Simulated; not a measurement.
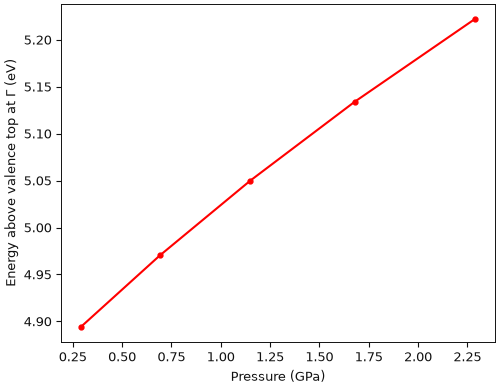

Lowest conduction level at Γ, counted from the valence-band top at Γ.

System: rocksalt RbCl, space group Fm-3m (No. 225), 2 atoms in the primitive cell. The cell is scaled uniformly. Level of theory: PBE, built-in PAW set, no spin polarisation, no spin-orbit coupling, 7×7×7 k mesh, 420 eV cutoff.

### How does this level move from 0.3 GPa to 2.3 GPa?

Γ rises by 0.33 eV.

### What is the pressure coefficient?

A straight line through the points has a slope of +164 at Γ (meV per GPa).

The values:
| pressure | Γ (eV) | volume (Å³/atom) |
| --- | --- | --- |
| 0.3 GPa | 4.89 | 36.85 |
| 0.7 GPa | 4.97 | 35.97 |
| 1.2 GPa | 5.05 | 35.09 |
| 1.7 GPa | 5.13 | 34.22 |
| 2.3 GPa | 5.22 | 33.34 |

LDA, GGA and most meta-GGA functionals understate gaps. A mesh with an odd division misses points of the zone boundary, where a smaller gap can lie.

Timing: 5 timed runs behind this (inputs of 2 atoms) needed 2.6 to 24 s of wall time each (median 2.9 s), on one thread of Intel Xeon Platinum 8259CL (Skylake/Cascade Lake). The hosts were shared with other jobs. The program was a development build.
